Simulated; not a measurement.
**What a change does: single-point calculation on VPbO3**

System: VPbO3 (Pm-3m, 5 atoms in the cell).
Method of run 1: DFT PBE+U, scalar-relativistic, plane waves, PAW, Ueff = 3 eV on V d, spin-polarised.

The structure derives from a Materials Project entry. Text and figures count atoms from 1; the logs count them from 0 in places.

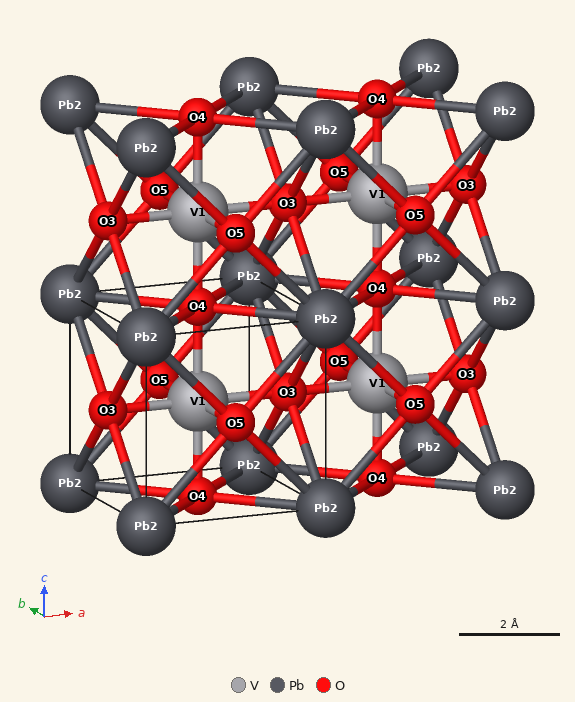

The input geometry (ball-and-stick view of the cell of the calculation, repeated 2 × 1 × 2, seen slightly off an axis; atoms are numbered from 1 in the order of the input). An atom can appear more than once, as a periodic image.

### The input, run 1
```yaml
crystal:
  lattice:
    - [3.932572, 0.0, 0.0]
    - [0.0, 3.932572, 0.0]
    - [0.0, 0.0, 3.932572]
  atoms:
    - { symbol: V, position: [0.5, 0.5, 0.5], spin: 2.0 }
    - { symbol: Pb, position: [0.0, 0.0, 0.0] }
    - { symbol: O, position: [0.0, 0.5, 0.5] }
    - { symbol: O, position: [0.5, 0.5, 0.0] }
    - { symbol: O, position: [0.5, 0.0, 0.5] }
basis:
  ecutwfc: 420
kpoints:
  mp_grid: { grid: [10, 10, 10] }
hamiltonian:
  xc: pbe
  hubbard: { sites: [{ species: V, l: d, u_eff: 3.0 }] }
scf:
  occupations: { method: gaussian, width: 0.05 }
output:
  forces: true
  stress: true
  eigenvalues: true
  populations: true
magnetization:
  spin_polarized: true
```

Command:
```bash
dft run input.yaml --threads 1 --pin off --max-ram 2560MiB --backend cpu --events-out ev --progress --plain --runs-dir out
```

Hardware: 1 thread of AMD EPYC (Zen 3), 24 GiB of memory available, shared host.

### Output, shortened to warnings, some set-up lines, iterations and results (run 1)
```
Basis set: ecut = 420 eV, 1213 PW (Γ), exchange–correlation on 54×54×54 points (8 copies of the dense FFT grid, shifted against one another)
Symmetry: 48 space group operations
k-points: 56 of 1000
Initial density: superposition of atomic densities (chi_scale 0.1, normalization cell, long waves kept (reshape's long-wave potential 0.00 eV rms))
[...]
SCF iter   1: F=—  HF=-16520.279656 eV  |F-HF|=—  |Δ(HF+E_count)|=         —  Δρ=4.85e-2 (↑2.34e-2 ↓4.85e-2)  dr2=3.35e0  dr2_m=3.46e-1  M=1.002 μB ∫|m|=2.129 μB  β_m=0.30  …
SCF iter   2: F=—  HF=-16520.118723 eV  |F-HF|=—  |Δ(HF+E_count)|=   1.61e-1  Δρ=3.31e-2 (↑2.17e-2 ↓3.31e-2)  dr2=1.51e0  dr2_m=2.41e-1  M=1.000 μB ∫|m|=1.949 μB  β_m=0.30  …
SCF iter   3: F=—  HF=-16519.958381 eV  |F-HF|=—  |Δ(HF+E_count)|=   1.60e-1  Δρ=1.98e-2 (↑1.97e-2 ↓1.98e-2)  dr2=4.56e-1  dr2_m=1.51e-1  M=1.000 μB ∫|m|=1.870 μB  β_m=0.30  …
SCF iter   4: F=—  HF=-16519.930686 eV  |F-HF|=—  |Δ(HF+E_count)|=   2.77e-2  Δρ=1.85e-2 (↑1.85e-2 ↓1.15e-2)  dr2=1.10e-1  dr2_m=9.93e-2  M=1.000 μB ∫|m|=1.791 μB  β_m=0.30  …
SCF iter   5: F=—  HF=-16519.935864 eV  |F-HF|=—  |Δ(HF+E_count)|=   5.18e-3  Δρ=1.05e-2 (↑1.05e-2 ↓9.65e-3)  dr2=1.18e-2  dr2_m=5.31e-2  M=1.000 μB ∫|m|=1.765 μB  β_m=0.30  …
[... 31 lines ...]
SCF iter   2: F=-16520.065885 eV  HF=-16520.065885 eV  |F-HF|=8.80e-10  |Δ(HF+E_count)|=   1.58e-8  Δρ=7.29e-7 (↑7.29e-7 ↓6.03e-7)  dr2=9.79e-10  dr2_m=3.67e-12  M=1.000 μB …
SCF 4 converged in 2 iterations: F = -16520.065885 eV  dr2 = 9.79e-10
SCF iter   1: F=—  HF=-16520.065885 eV  |F-HF|=—  |Δ(HF+E_count)|=         —  Δρ=7.27e-7 (↑7.27e-7 ↓6.01e-7)  dr2=9.74e-10  dr2_m=3.66e-12  M=1.000 μB ∫|m|=1.313 μB  …
SCF iter   2: F=-16520.065885 eV  HF=-16520.065885 eV  |F-HF|=2.12e-8  |Δ(HF+E_count)|=   3.31e-9  Δρ=3.49e-6 (↑3.49e-6 ↓2.57e-6)  dr2=2.33e-8  dr2_m=1.63e-10  M=1.000 μB …
SCF 5 converged in 2 iterations: F = -16520.065885 eV  dr2 = 2.33e-8
SCF converged after 2 iterations
Magnetization: 1.0000 μB (23.0000 up, 22.0000 down)
Absolute magnetization: 1.3110 μB (∫|ρ↑−ρ↓|, with the PAW one-centre terms)
Spin contamination: 0.0407 ħ² per cell (⟨S²⟩ above its minimum at these occupations)
Per-site moments (μB) at R_I (Å): [(0.9002218261447126, 0.811092975), (-0.0021814253494933052, 1.1470586855905416), (-0.04661094801783378, 0.811092975), (-0.046610948017833886, 0.811092975), (-0.04661094801783361, 0.811092975)]
Free energy (F): -16520.065885 eV
Harris-Foulkes:  -16520.065885 eV  (|F-HF|=8.80e-10)
Internal energy: -16520.065102 eV  (E = F + TS)
E sigma→0 (E₀):  -16520.065493 eV
Entropy (-TS):   -0.000784 eV (-0.157 meV/atom)
Fermi energy:    11.565159 eV
--- Per-component energies (eV) ---
  E_band       = -194.949332
  E_kinetic    = 1143.722223
  E_local      = -2845.223062  (includes V_loc(G=0)·N_el)
  E_nonlocal   = 443.598420
  E_hartree    = 1134.799903
  E_xc         = -573.716211
  E_vxc        = -581.423321  (∫ρ·V_xc dr)
  E_hubbard    = 2.512148  (on-site DFT+U / exact-exchange correction)
  E_vhub       = 0.278075  (the Hubbard potential's part of the band-sum identity)
  E_paw        = -11984.237557  (= ΣΔE_a)
  E_vpaw       = -625.509090  (= ΣTr[D̂ρ^β])
  E_aug_tail   = 0.007495  (compensation charges beyond the density's cutoff)
  E_ewald      = -3841.528461
  E_smearing   = -0.000784  (= −TS)
  E_closure    = -0.000000  (closes the sum)
  Σ components = -16520.065885   (vs F -16520.065885, Δ=0.00e0)
--- Forces (eV/Å), atoms counted from 1 ---
  atom   1  V     -0.00000000     0.00000000    -0.00000000
  atom   2  Pb     0.00000000    -0.00000000     0.00000000
  atom   3  O      0.00000000    -0.00000000     0.00000000
  atom   4  O      0.00000000     0.00000000     0.00000000
  atom   5  O      0.00000000    -0.00000000    -0.00000000
  max |Σ_I F_I| component: 8.62e-29 eV/Å
--- Stress (GPa, compression-positive) ---
       -1.096013      -0.973838       0.973838
       -0.973838      -1.096013       0.973838
        0.973838       0.973838      -1.096013
  P = ⅓ Tr σ = -1.0960 GPa (-10.960 kbar)
Occupation matrices written to [file]
--- Löwdin populations: 5 sites ---
  site symbol       q [e]    m [muB]
     0      V     11.5532     1.1486
     1     Pb     13.0454     0.0138
     2      O      6.7430    -0.0571
     3      O      6.7430    -0.0571
     4      O      6.7430    -0.0571
  spilling = 0.003830 (of n_electrons = 45.000000)
```

For run 2 the input was changed thus:
```diff
-  hubbard: { sites: [{ species: V, l: d, u_eff: 3.0 }] }
+  hubbard: { sites: [{ species: V, l: d, u_eff: 5.0 }] }
```

What does this change do to the results?

The total energies belong to different models, so their difference says nothing on which is more stable or more accurate. A gap of 0.25 eV opens on the mesh, where run 1 has none. The pressure goes from −1.10 to −0.05 GPa. U penalises partly filled orbitals: filled states of the shell move down and empty ones up, so the larger U gives the wider gap.

### Output, shortened to warnings, some set-up lines, iterations and results (run 2)
```
Basis set: ecut = 420 eV, 1213 PW (Γ), exchange–correlation on 54×54×54 points (8 copies of the dense FFT grid, shifted against one another)
Symmetry: 48 space group operations
k-points: 56 of 1000
Initial density: superposition of atomic densities (chi_scale 0.1, normalization cell, long waves kept (reshape's long-wave potential 0.00 eV rms))
[...]
SCF iter   1: F=—  HF=-16518.246112 eV  |F-HF|=—  |Δ(HF+E_count)|=         —  Δρ=4.61e-2 (↑2.34e-2 ↓4.61e-2)  dr2=2.86e0  dr2_m=3.39e-1  M=1.002 μB ∫|m|=2.391 μB  β_m=0.30  …
SCF iter   2: F=—  HF=-16518.186283 eV  |F-HF|=—  |Δ(HF+E_count)|=   5.98e-2  Δρ=3.22e-2 (↑1.97e-2 ↓3.22e-2)  dr2=1.51e0  dr2_m=2.00e-1  M=1.000 μB ∫|m|=2.304 μB  β_m=0.30  …
SCF iter   3: F=—  HF=-16518.013947 eV  |F-HF|=—  |Δ(HF+E_count)|=   1.72e-1  Δρ=2.27e-2 (↑2.27e-2 ↓1.47e-2)  dr2=2.46e-1  dr2_m=1.44e-1  M=1.000 μB ∫|m|=2.142 μB  β_m=0.30  …
SCF iter   4: F=—  HF=-16518.035349 eV  |F-HF|=—  |Δ(HF+E_count)|=   2.14e-2  Δρ=1.45e-2 (↑1.45e-2 ↓1.02e-2)  dr2=5.64e-2  dr2_m=7.34e-2  M=1.000 μB ∫|m|=2.144 μB  β_m=0.30  …
SCF iter   5: F=—  HF=-16518.066026 eV  |F-HF|=—  |Δ(HF+E_count)|=   3.07e-2  Δρ=9.63e-3 (↑9.63e-3 ↓8.66e-3)  dr2=9.57e-3  dr2_m=4.33e-2  M=1.000 μB ∫|m|=2.110 μB  β_m=0.30  …
[... 32 lines ...]
SCF iter   2: F=-16518.460586 eV  HF=-16518.460586 eV  |F-HF|=1.08e-9  |Δ(HF+E_count)|=   6.41e-9  Δρ=7.85e-7 (↑6.84e-7 ↓7.85e-7)  dr2=1.22e-9  dr2_m=2.92e-12  M=1.000 μB …
SCF 4 converged in 2 iterations: F = -16518.460586 eV  dr2 = 1.22e-9
SCF iter   1: F=—  HF=-16518.460586 eV  |F-HF|=—  |Δ(HF+E_count)|=         —  Δρ=7.83e-7 (↑6.82e-7 ↓7.83e-7)  dr2=1.21e-9  dr2_m=2.92e-12  M=1.000 μB ∫|m|=1.273 μB  …
SCF iter   2: F=-16518.460586 eV  HF=-16518.460586 eV  |F-HF|=2.27e-8  |Δ(HF+E_count)|=   3.80e-9  Δρ=3.61e-6 (↑3.61e-6 ↓2.71e-6)  dr2=2.52e-8  dr2_m=1.44e-10  M=1.000 μB …
SCF 5 converged in 2 iterations: F = -16518.460586 eV  dr2 = 2.52e-8
SCF converged after 2 iterations
Magnetization: 1.0000 μB (23.0000 up, 22.0000 down)
Absolute magnetization: 1.2730 μB (∫|ρ↑−ρ↓|, with the PAW one-centre terms)
Spin contamination: 0.0283 ħ² per cell (⟨S²⟩ above its minimum at these occupations)
Per-site moments (μB) at R_I (Å): [(0.8933452668403565, 0.811092975), (-0.0014597908016776373, 1.1470586855905416), (-0.03973656439355301, 0.811092975), (-0.03973656439355299, 0.811092975), (-0.039736564393552984, 0.811092975)]
Free energy (F): -16518.460586 eV
Harris-Foulkes:  -16518.460586 eV  (|F-HF|=1.08e-9)
Internal energy: -16518.460586 eV  (E = F + TS)
E sigma→0 (E₀):  -16518.460586 eV
Entropy (-TS):   -0.000000 eV (-0.000 meV/atom)
Fermi energy:    11.318555 eV
--- Per-component energies (eV) ---
  E_band       = -197.836136
  E_kinetic    = 1143.828228
  E_local      = -2841.298915  (includes V_loc(G=0)·N_el)
  E_nonlocal   = 442.802221
  E_hartree    = 1131.438651
  E_xc         = -573.933660
  E_vxc        = -581.690427  (∫ρ·V_xc dr)
  E_hubbard    = 3.904916  (on-site DFT+U / exact-exchange correction)
  E_vhub       = 0.138679  (the Hubbard potential's part of the band-sum identity)
  E_paw        = -11983.681083  (= ΣΔE_a)
  E_vpaw       = -624.500890  (= ΣTr[D̂ρ^β])
  E_aug_tail   = 0.007517  (compensation charges beyond the density's cutoff)
  E_ewald      = -3841.528461
  E_smearing   = -0.000000  (= −TS)
  E_closure    = 0.000000  (closes the sum)
  Σ components = -16518.460586   (vs F -16518.460586, Δ=0.00e0)
--- Forces (eV/Å), atoms counted from 1 ---
  atom   1  V     -0.00000000     0.00000000    -0.00000000
  atom   2  Pb     0.00000000    -0.00000000     0.00000000
  atom   3  O     -0.00000000    -0.00000000     0.00000000
  atom   4  O      0.00000000    -0.00000000     0.00000000
  atom   5  O      0.00000000    -0.00000000    -0.00000000
  max |Σ_I F_I| component: 5.05e-29 eV/Å
--- Stress (GPa, compression-positive) ---
       -0.048503      -1.127994       1.127994
       -1.127994      -0.048503       1.127994
        1.127994       1.127994      -0.048503
  P = ⅓ Tr σ = -0.0485 GPa (-0.485 kbar)
Occupation matrices written to [file]
--- Löwdin populations: 5 sites ---
  site symbol       q [e]    m [muB]
     0      V     11.4618     1.1218
     1     Pb     13.0570     0.0119
     2      O      6.7669    -0.0478
     3      O      6.7669    -0.0478
     4      O      6.7669    -0.0478
  spilling = 0.004007 (of n_electrons = 45.000000)
```

### The two runs side by side

| quantity | run 1 | run 2 |
| --- | --- | --- |
| outcome | converged | converged |
| free energy per atom (eV) | −3304.0132 | −3303.6921 |
| gap on the mesh (eV) | 0.00 | 0.25 |
| net moment of the cell (μB) | 1.00 | 1.00 |
| absolute moment of the cell (μB) | 1.31 | 1.27 |
| pressure (GPa) | −1.10 | −0.05 |
| largest force (eV/Å) | 0.000 | 0.000 |
| irreducible k-points | 116 | 116 |
| plane waves at Γ | 1213 | 1213 |
| wall time (shared host) | 6.9 min | 7.3 min |

For both runs: The electronic state found may not be the lowest one. Warnings: the search outside the symmetry group is no proof of a minimum. Spin–orbit coupling is left out, which matters for Pb.
